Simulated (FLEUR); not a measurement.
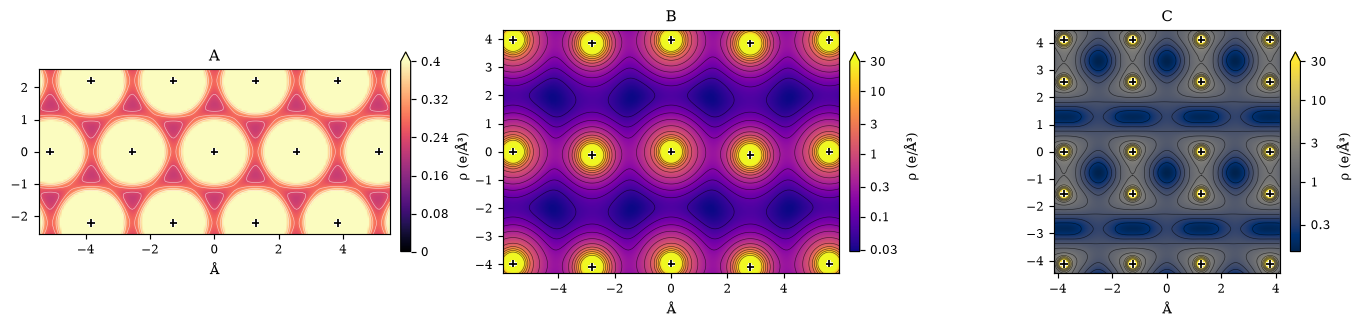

The total electron density of 3 systems, each on a plane through atoms (crosses mark nuclei in the plane).

Method: Kohn-Sham DFT of a periodic cell, PBE, all-electron (FLEUR MaX-R8.1 (later development tree)).

System 1: GeSe, the (100) plane of the conventional cell. Space group Cm; a structure from a database of computed crystals, not necessarily the ambient phase; changed on purpose from its base cell (atoms moved at random by about 0.05 A).

System 2: Cu, the (111) plane of the conventional cell. Space group Fm-3m.

```
Cu
1.0
     3.61500    0.00000    0.00000
     0.00000    3.61500    0.00000
     0.00000    0.00000    3.61500
Cu
4
Direct
  0.00000 0.00000 0.00000
  0.50000 0.50000 0.00000
  0.50000 0.00000 0.50000
  0.00000 0.50000 0.50000
```

System 3: C, the (100) plane of the conventional cell. Space group P6₃/mmc.

```
C
1.0
     2.52210    0.00000    0.00000
    -1.26105    2.18420    0.00000
     0.00000    0.00000    4.11860
C
4
Cartesian
  1.2611 0.7281 3.8612
  0.0000 1.4561 1.8019
  1.2611 0.7281 2.3167
  0.0000 1.4561 0.2574
```

Match each panel to its system.

Answer. Panel A is system 2, Cu: the plane holds Cu. Cu–Cu (2.56 Å): ρ at the midpoint is about 0.27 e/Å³. Panel B is system 1, GeSe: the plane holds Se and Ge. Ge–Se (2.81 Å): the density is about 0.28 e/Å³ at the midpoint. Panel C is system 3, C: the plane holds C. C–C (1.54 Å): the density is about 1.6 e/Å³ at the midpoint.

Wall time of the runs: PBE band structure (4 atoms), 10 s; PBE single point (2 runs), 17 s to 13 min each. They ran on one thread of Arm Neoverse V1 or Arm Neoverse V2. Launch command of the longest: `inpgen -f crystal.txt -profile fastHighL; fleur_MPI`. Each time covers all that its run computed. The hosts were shared, so the times are rough.
